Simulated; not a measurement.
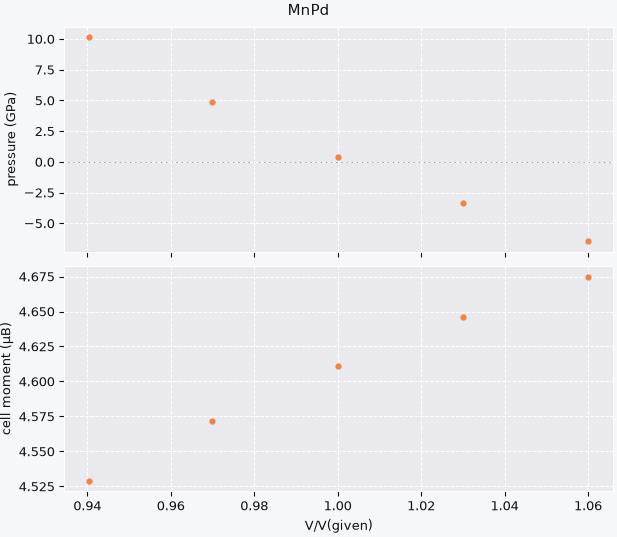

The picture above shows the pressure and cell moment against V/V(given) for MnPd, space group Pm-3m (No. 221).

Structure:
```yaml
crystal:
  lattice:
    - [3.11013, 0.00000, 0.00000]
    - [0.00000, 3.11013, 0.00000]
    - [0.00000, 0.00000, 3.11013]
  atoms:
    - { symbol: Mn, position: [0.00000, 0.00000, 0.00000] }
    - { symbol: Pd, position: [0.50000, 0.50000, 0.50000] }
```

Calculation: periodic Kohn-Sham DFT of a crystal at fixed atoms, scaled to the stated factor times the given cell; pressure positive in compression. Level: r2SCAN, collinear spin. The state reached is ferromagnetic.

method all-electron LAPW; relativity scalar; k mesh 11×11×11; occupations Fermi–Dirac; smearing width 0.05 eV; basis error target 0.25 (meV/atom); nucleus Gaussian.

V(given) is 15.04 Å³/atom.

Question: Read off the course of the pressure.

Answer: It falls from 10.2 GPa at V/V(given) 0.941 to −6.5 GPa at 1.060, and changes sign near 1.003.

Question: How does the cell moment vary with V/V(given)?

Answer: It rises from 4.529 μB at V/V(given) 0.941 to 4.675 μB at 1.060.

Question: What does the calculation give for the volume at zero pressure from a fit of the pressures?

Answer: 15.1 Å³/atom.

Question: What does the calculation give for the bulk modulus from that fit?

Answer: 136 GPa.

Keep in mind: the moment on Mn can depend on the start.

Cost: 5 timed runs behind this (inputs of 2 atoms) took 52 to 62 s of wall time each (median 55 s), on one thread (processor not recorded). Launch command: `dft run input.yaml --threads 1 --pin off --max-ram 3072MiB --backend cpu --events-out ev --progress --plain --runs-dir out`. The program was a development build.
